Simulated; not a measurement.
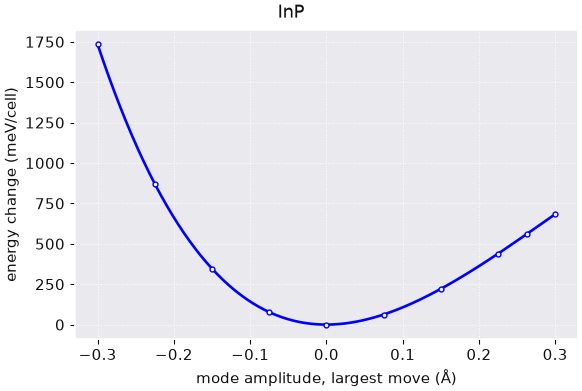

The picture above shows the energy change against mode amplitude for InP, space group P6_3mc (No. 186).

Structure:
```yaml
crystal:
  lattice:
    - [4.16811, 0.00000, 0.00000]
    - [-2.08406, 3.60969, 0.00000]
    - [0.00000, 0.00000, 6.83999]
  atoms:
    - { symbol: In, position: [0.66667, 0.33333, 0.50020] }
    - { symbol: In, position: [0.33333, 0.66667, 0.00020] }
    - { symbol: P, position: [0.66667, 0.33333, 0.87480] }
    - { symbol: P, position: [0.33333, 0.66667, 0.37480] }
```

Displacement pattern for amplitude 1 (x, y, z for each atom, in the order of the cell):
```csv
atom,x,y,z
In1,0.00,0.00,-0.27
In2,0.00,0.00,-0.27
P3,0.00,0.00,1.00
P4,0.00,0.00,1.00
```

Computed with an electronic-structure code: a normal mode of the cell frozen into a crystal at growing amplitude, by plane-wave density functional theory with PAW datasets, free energies less that of the undisturbed cell, pressure positive in compression; scalar-relativistic. Level: PBE, no spin polarisation.

wave cutoff 420 eV; k mesh 6×6×4; occupations Gaussian; smearing width 0.05 eV; k shift (0, 0, 0) (mesh steps); start as given.

From this curve and the settings, what does the calculation give for the force along the mode, pressure and gap on the k mesh at the same points?

The force along the mode falls from 14.2 eV/Å at mode amplitude −0.3000 Å to −3.3 eV/Å at 0.3000 Å, and changes sign near 0.000 Å. The pressure goes from 7.034 GPa at mode amplitude −0.3000 Å to 3.925 GPa at 0.3000 Å, not monotonically, with a low of 1.745 GPa at 0.0000 Å. The gap on the k mesh stays open and runs from 0.329 eV at mode amplitude −0.3000 Å to 0.249 eV at 0.3000 Å, with its largest value, 0.656 eV, at 0.0000 Å.

| mode amplitude, largest move (Å) | force along the mode (eV/Å) | pressure (GPa) | gap on the k mesh (eV) |
| --- | --- | --- | --- |
| −0.3000 | 14.2 | 7.034 | 0.329 |
| −0.2250 | 9.0 | 4.317 | 0.383 |
| −0.1500 | 5.1 | 2.701 | 0.457 |
| −0.0750 | 2.2 | 1.918 | 0.548 |
| 0.0000 | 0.0 | 1.745 | 0.656 |
| 0.0750 | −1.6 | 2.001 | 0.622 |
| 0.1500 | −2.6 | 2.532 | 0.562 |
| 0.2250 | −3.1 | 3.209 | 0.420 |
| 0.2625 | −3.3 | 3.567 | 0.328 |
| 0.3000 | −3.3 | 3.925 | 0.249 |

Caveats: reference crystal is not relaxed.

Cost: 10 of the runs behind this (PBE single point; inputs of 4 atoms) took 1.6 to 2.1 s of wall time each (median 1.7 s), on 2 threads of Intel Xeon Platinum 8488C (Sapphire Rapids). Launch command: `dft run input.yaml --threads 2 --pin off --max-ram 5120MiB --backend cpu --events-out ev --progress --plain --runs-dir out`. The hosts were shared, so the times are rough. The program was a development build.
